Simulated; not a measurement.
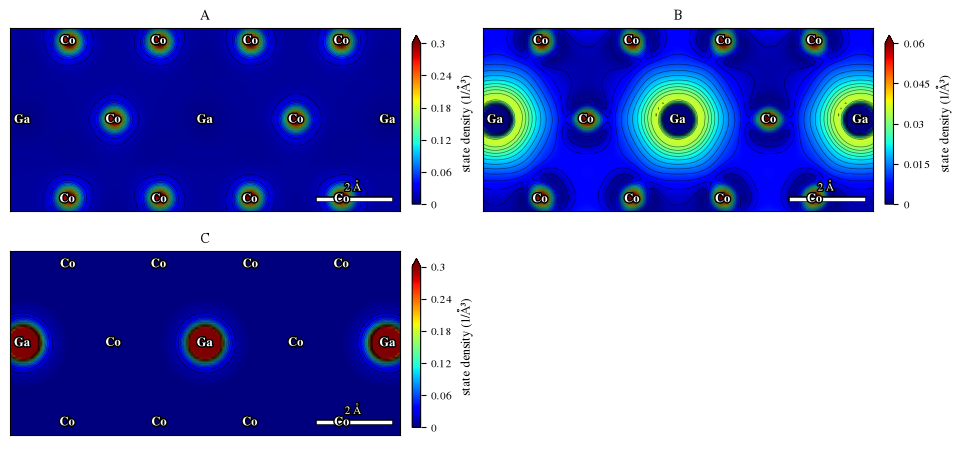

GaCo$_{3}$: densities of the states in three energy windows, on the (001) plane of the conventional cell.

Space group P6_3/mmc; spin-polarised. Net moment 10.2 μB in the 8-atom cell of the calculation; not all magnetic orders were tried. r2SCAN tends to overestimate the moments of metals. The cell comes from a database of computed structures, not from a measurement.

Level of theory: DFT r2SCAN, scalar-relativistic, plane waves, PAW.

In a PAW calculation such maps are meaningful between the atoms, not at the nuclei.

> The windows, about the Fermi level, are −15.43 to −15.24 eV, −11.9 to −7.9 eV and −7.9 to −4.0 eV. Which panel shows which?

Panel A: −7.9 to −4.0 eV, the middle third of the occupied valence band, mainly Co 3d (70 %), Ga 4p (15 %) and Co 4s (10 %).
Panel B: −11.9 to −7.9 eV, the lower third of the occupied valence band, mainly Ga 4s (45 %), Co 4s (30 %) and Ga 4p (10 %).
Panel C: −15.43 to −15.24 eV, a separate group of bands (semicore or deep states), mainly Ga 3d (over 95 %).
The characters are Löwdin shares on a minimal set of atomic orbitals. At the bottom of an sp band the diffuse p orbitals of such a set take a share of s-like charge between the atoms, so the p share there is overstated.

Of two timed runs behind this (inputs of 8 atoms), the shorter took 4.3 min of wall time and the longer 9 min, on 2 threads of Arm Neoverse N1. Launch command: `dft run input.yaml --threads 2 --pin off --max-ram 4096MiB --backend cpu --events-out ev --progress --plain --runs-dir out`. The hosts were shared, and the program was a development build.
